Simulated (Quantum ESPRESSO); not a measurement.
# ZrO₂: 7 runs along one coordinate

System: ZrO₂ (Pnma, 12 atoms in the cell).
Method: Kohn-Sham DFT of a periodic cell, LDA, GBRV 1.5 LDA, no spin polarisation (Quantum ESPRESSO 7.5).

The 7 runs differ only in the geometry, by an even scaling of the cell at fixed fractional positions. The structure derives from a Materials Project entry.

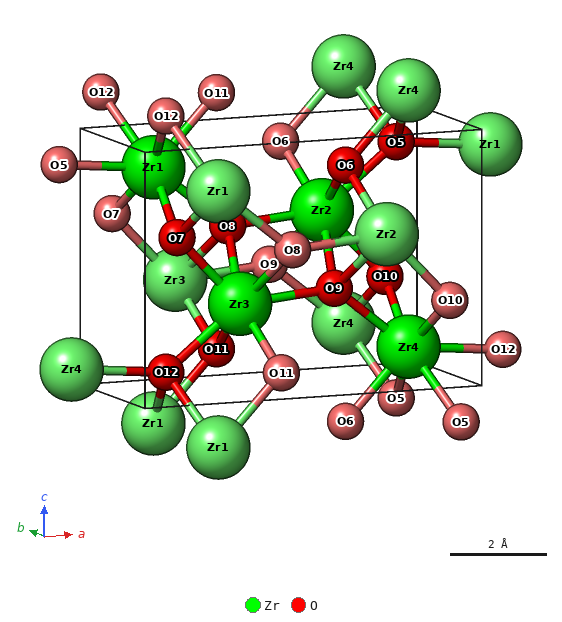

Figure 1. The structure of run 4 (ball-and-stick view of the cell of the calculation, seen slightly off an axis; neighbours outside the cell are drawn fainter; atoms are numbered from 1 in the order of the input).

**Input of run 4**
```
&CONTROL
  calculation = 'scf'
  prefix = 'pwscf'
  outdir = './tmp'
  pseudo_dir = './pseudo'
  tprnfor = .true.
  tstress = .true.
  disk_io = 'nowf'
/
&SYSTEM
  ibrav = 0
  nat = 12
  ntyp = 2
  ecutwfc = 45
  ecutrho = 360
  nbnd = 62
  occupations = 'smearing'
  smearing = 'fd'
  degauss = 0.00367493
/
&ELECTRONS
  conv_thr = 2.4d-09
  electron_maxstep = 120
  mixing_beta = 0.5
/
ATOMIC_SPECIES
Zr    91.2240 zr_lda_v1.uspp.F.UPF
O     15.9990 o_lda_v1.2.uspp.F.UPF
CELL_PARAMETERS angstrom
   7.6660921300    0.0000000000    0.0000000000
   0.0000000000    3.4477888500    0.0000000000
   0.0000000000    0.0000000000    5.4258403800
ATOMIC_POSITIONS crystal
Zr     0.1695677000    0.7500000000    0.8560459900
Zr     0.6695677000    0.7500000000    0.6439540100
Zr     0.3304323000    0.2500000000    0.3560459900
Zr     0.8304323000    0.2500000000    0.1439540100
O      0.8900197700    0.7500000000    0.8915542500
O      0.6433636700    0.2500000000    0.8690508400
O      0.1433636700    0.2500000000    0.6309491600
O      0.3900197700    0.7500000000    0.6084457500
O      0.6099802300    0.2500000000    0.3915542500
O      0.8566363300    0.7500000000    0.3690508400
O      0.3566363300    0.7500000000    0.1309491600
O      0.1099802300    0.2500000000    0.1084457500
K_POINTS automatic
3 7 4 0 0 0
```

Command:
```bash
OMP_NUM_THREADS=1 mpirun -n 2 pw.x -nk 2 -in pw.in > pw.out
```

Run 2 differs from it as follows:
```diff
-   7.6660921300    0.0000000000    0.0000000000
-   0.0000000000    3.4477888500    0.0000000000
-   0.0000000000    0.0000000000    5.4258403800
+   7.5624835896    0.0000000000    0.0000000000
+   0.0000000000    3.4011913966    0.0000000000
+   0.0000000000    0.0000000000    5.3525092234
```

**Results, with one run withheld**

| run | volume per atom (Å³) | free energy per atom, from the lowest run given (meV) | pressure (GPa) | gap on the mesh (eV) |
| --- | --- | --- | --- | --- |
| 1 | 11.234 | 5.05 | 6.99 | 4.29 |
| 2 | 11.473 | ? | ? | ? |
| 3 | 11.712 | 0.00 | −3.56 | 4.14 |
| 4 | 11.951 | 8.49 | −8.05 | 4.07 |
| 5 | 12.190 | 23.33 | −12.08 | 4.00 |
| 6 | 12.429 | 43.84 | −15.69 | 3.93 |
| 7 | 12.668 | 69.50 | −18.93 | 3.86 |

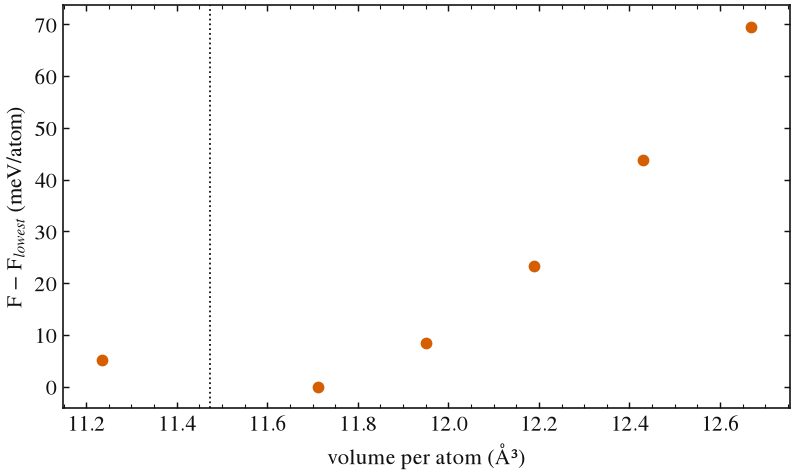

Figure 2. Free energy per atom of the runs given; the dotted line marks run 2.

Estimate the energy of run 2 from the others.

A cubic polynomial in V^(−2/3) (the Birch–Murnaghan form), fitted to the 6 runs given, misses them by at most 0.01 meV per atom. With x = V^(−2/3) − 0.19063 Å⁻², it reads F = 11.85 − 5315.8 x + 5.168e+05 x² + 3.1463e+05 x³ (meV per atom). At run 2 it gives −1.41 meV per atom, and the run itself gives −1.41. The slope of the fit gives a pressure −dF/dV of 1.60 GPa there, and the run prints 1.43 GPa. The two needn't agree exactly: the fit is approximate, and the printed stress carries an error of its own. The fit has its minimum at 11.547 Å³ per atom, where V d²F/dV² gives 247 GPa. Cell shape and fractional positions are held, so this is the stiffness under even scaling; the relaxed bulk modulus wasn't computed. The gap on the mesh goes, without turning, from 4.29 eV in run 1 to 3.86 eV in run 7; run 2 has 4.21 eV. These are gaps of this functional on this mesh, which can miss the band edges; they aren't the measured gap.

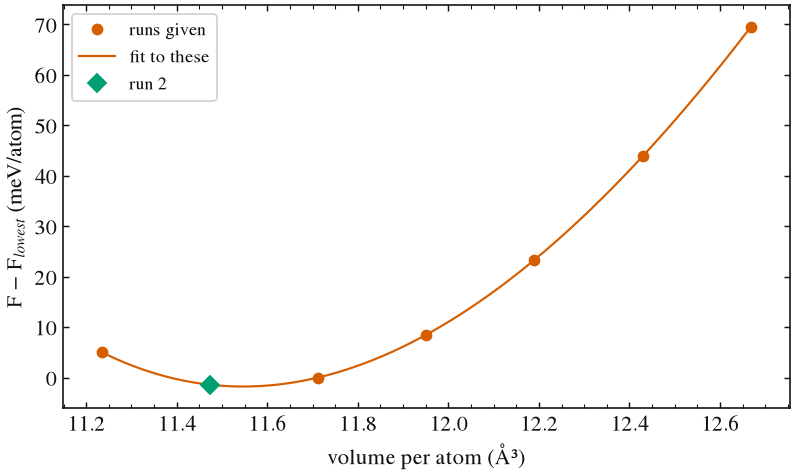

Figure 3. The fit and the withheld run.

**Some lines of the output (run 2)**
```
[...]
     total energy              =    -657.09954479 Ry
     total energy              =    -657.43330166 Ry
     total energy              =    -657.44061923 Ry
     total energy              =    -657.44278217 Ry
     total energy              =    -657.44289338 Ry
     total energy              =    -657.44290635 Ry
     total energy              =    -657.44290852 Ry
     total energy              =    -657.44290880 Ry
     total energy              =    -657.44290890 Ry
     the Fermi energy is    12.1432 ev
!    total energy              =    -657.44290890 Ry
     The total energy is F=E-TS. E is the sum of the following terms:
     Computing stress (Cartesian axis) and pressure
          total   stress  (Ry/bohr**3)                   (kbar)     P=       14.31
```

Notes on the run: negative rho.

Run times: 7 timed runs behind this (LDA single point; inputs of 12 atoms) took 79 to 91 s of wall time each (median 84 s), on 2 MPI ranks of Arm Neoverse V2. The hosts were shared, so the times are rough.
